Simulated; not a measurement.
**Gd2TeO2: density, localisation and related maps**

The calculation's input:

```
crystal:
  lattice:
    - [-1.981, 1.981, 6.266]
    - [1.981, -1.981, 6.266]
    - [1.981, 1.981, -6.266]
  atoms:
    - { symbol: O, position: [0.25, 0.75, 0.5] }
    - { symbol: O, position: [0.75, 0.25, 0.5] }
    - { symbol: Te, position: [0.0, 0.0, 0.0] }
    - { symbol: Gd, position: [0.33933, 0.33933, 0.0], spin: 7.0 }
    - { symbol: Gd, position: [0.66067, 0.66067, 0.0], spin: -7.0 }
magnetization:
  spin_polarized: true
hamiltonian:
  xc: r2scan
  pseudopotentials: { kind: paw }
basis:
  ecutwfc: 500
kpoints:
  mp_grid: { grid: [5, 5, 6] }
scf:
  occupations: { method: fermi_dirac, width: 0.05 }
  lower_state_search: "off"
output:
  forces: true
  stress: true
  write_density: true
  write_potential: true
  elf: true
  volumetric_format: npy
```

Command:

```sh
dft run input.yaml --threads 2 --pin off --max-ram 5120MiB --backend cpu --events-out ev --progress --plain --runs-dir out
```

Below, planes, directions and counts refer to the cell of the magnetic structure (a = 3.96 Å, b = 3.96 Å, c = 12.53 Å, α = 90.00°, β = 90.00°, γ = 90.00°).

Space group I4/mmm; spin-polarised.

All numbers below come from DFT, r2SCAN, PAW, plane waves, scalar-relativistic.

In a PAW calculation such maps are meaningful between the atoms, not at the nuclei.

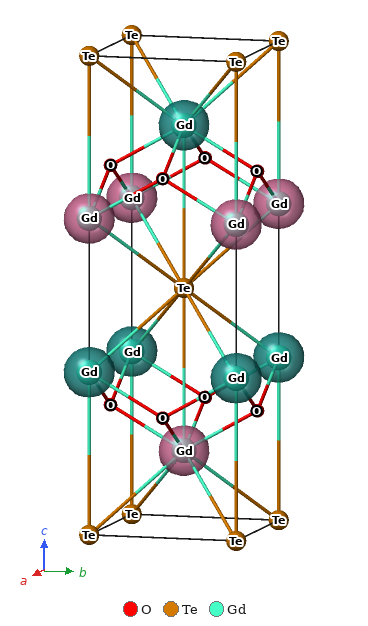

Figure 1. Isosurfaces of the spin density at +1.5 (teal) and −1.5 e/Å³ (pink), seen at an oblique angle. Sticks mark near contacts.

Question: Where is the spin, and how is it ordered?

Answer: The largest spin moments sit on Gd: +6.9 μB (×2) and −6.9 μB (×2) in one cell of 10 atoms: antiferromagnetic in this solution, which needn't be the ground state, with every nearest magnetic neighbour opposed. The cell of the calculation (5 atoms) carries 0.0 μB of net spin moment.

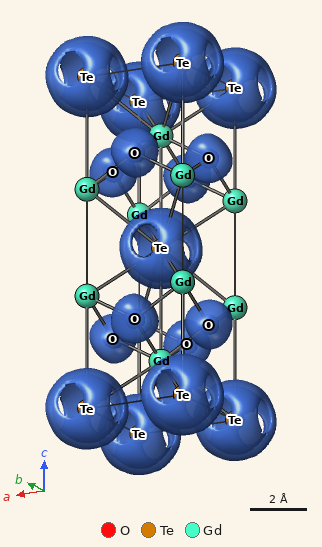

Figure 2. Isosurface of the ELF at 0.7 (blue), seen at an oblique angle. Only the valence region is drawn (cores and ρ < 0.01 e/Å³ removed). Sticks mark near contacts.

Question: Identify the bonds, lone pairs and shells in this picture.

Answer: The surface consists of four regions wrapped around O (the valence shell of each) and two regions wrapped around Te (the valence shell of each), counted in one cell of 10 atoms. Regions shared between cells count once.


Gd–O (2.28 Å): the ELF peaks at about 0.80 in the valence shell of O, 0.6 Å from its nucleus, and drops to about 0.15 between the two atoms: no shared electron pair shows on this line. Gd–Te (3.45 Å): the ELF peaks at about 0.75 in the valence shell of Te, 1.3 Å from its nucleus, and drops to about 0.10 between the two atoms.

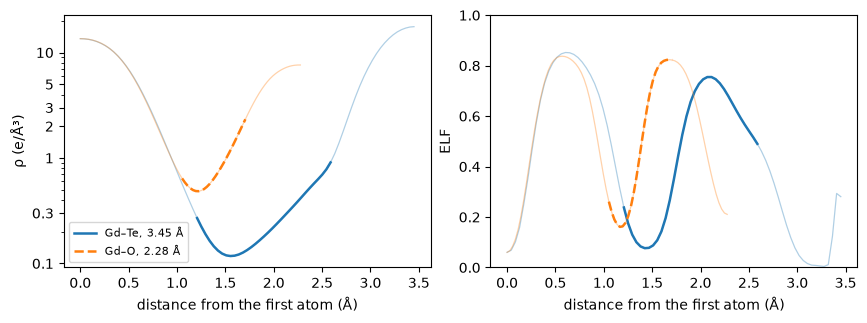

Figure 3. Valence pseudo-density and electron localisation function along straight lines between neighbouring atoms. Thin, pale parts lie inside the atomic spheres.

Question: What can be read from the curves?

Answer: Gd–Te (3.45 Å): ρ at the midpoint is about 0.13 e/Å³, with its minimum of 0.12 e/Å³ about 1.6 Å from Gd; the ELF peaks at about 0.75 in the valence shell of Te, 1.3 Å from its nucleus, and drops to about 0.10 between the two atoms.
Gd–O (2.28 Å): ρ is about 0.52 e/Å³ halfway; the ELF peaks at about 0.80 in the valence shell of O, 0.6 Å from its nucleus, and drops to about 0.15 between the two atoms: no localised pair shows between them.

Question: Does the calculation make it a metal, or give it a gap?

Answer: It is gapped, with a Kohn–Sham gap of 1.8 eV at the computed k-points (the band edges may lie off the mesh, which would make the gap smaller).

Timing: the run behind this (5 atoms in its input) took 3.5 min on 2 threads of AMD EPYC (Zen 3), with a peak memory of 0.98 GiB. The host was shared with other jobs. The program was a development build.
